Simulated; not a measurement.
System: AlGaN₂, space group P-4m2 (No. 115).

Structure:
```xyz
4
Lattice="3.1153 0.0000 0.0000 0.0000 3.1153 0.0000 0.0000 0.0000 4.3843" Properties=species:S:1:pos:R:3 pbc="T T T"
Al    1.5576    1.5576    2.1922
Ga    0.0000    0.0000    0.0000
N     1.5576    0.0000    3.2446
N     0.0000    1.5576    1.1397
```

Calculation: homogeneous strain of a crystal along one Voigt pattern with engineering shear, fractional coordinates fixed, by plane-wave density functional theory with PAW datasets, free energies less that of the undisturbed cell, pressure positive in compression; scalar-relativistic. Level: LDA, no spin polarisation.

wave cutoff 420 eV; k mesh 8×8×6; occupations Gaussian; smearing width 0.05 eV; k shift (0, 0, 0) (mesh steps); start relaxed; strain pattern (1, 1, 0, 0, 0, 0) (xx yy zz yz xz xy with engineering shear).

Describe the result: the energy change, tensile stress summed over the strain pattern and pressure against strain. The strain takes the values −0.1000, −0.0750, −0.0500, −0.0250, 0.0000, 0.0250, 0.0500, 0.0750, 0.0875, 0.1000.

The energy rises on both sides of the starting structure, which is therefore the lowest of these points. The energy change is 379 meV/atom at strain −0.1000 and 249 meV/atom at 0.1000; the lowest computed point is at strain 0.0000 (0 meV/atom). The tensile stress summed over the strain pattern rises from −141 GPa at strain −0.1000 to 61 GPa at 0.1000, and changes sign near 0.000. The pressure falls from 65.4 GPa at strain −0.1000 to −26.9 GPa at 0.1000, and changes sign near 0.000.

```tsv
strain	energy change (meV/atom)	tensile stress summed over the strain pattern (GPa)	pressure (GPa)
-0.1000	379	-141	65.4
-0.0750	202	-95	43.6
-0.0500	85	-57	25.9
-0.0250	20	-26	11.6
0.0000	0	0	0.0
0.0250	18	21	-9.3
0.0500	69	37	-16.7
0.0750	147	51	-22.4
0.0875	195	56	-24.8
0.1000	249	61	-26.9
```

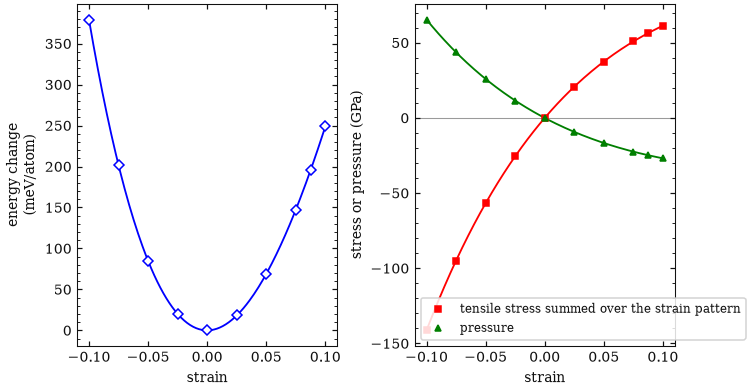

Cost: 10 of the runs behind this (LDA single point; inputs of 4 atoms) took 3.1 to 5.8 s of wall time each (median 4.3 s), on one thread of Intel Xeon Platinum 8488C (Sapphire Rapids). Launch command: `dft run input.yaml --threads 1 --pin off --max-ram 2560MiB --backend cpu --events-out ev --progress --plain --runs-dir out`. The hosts were shared with other jobs. The program was a development build.
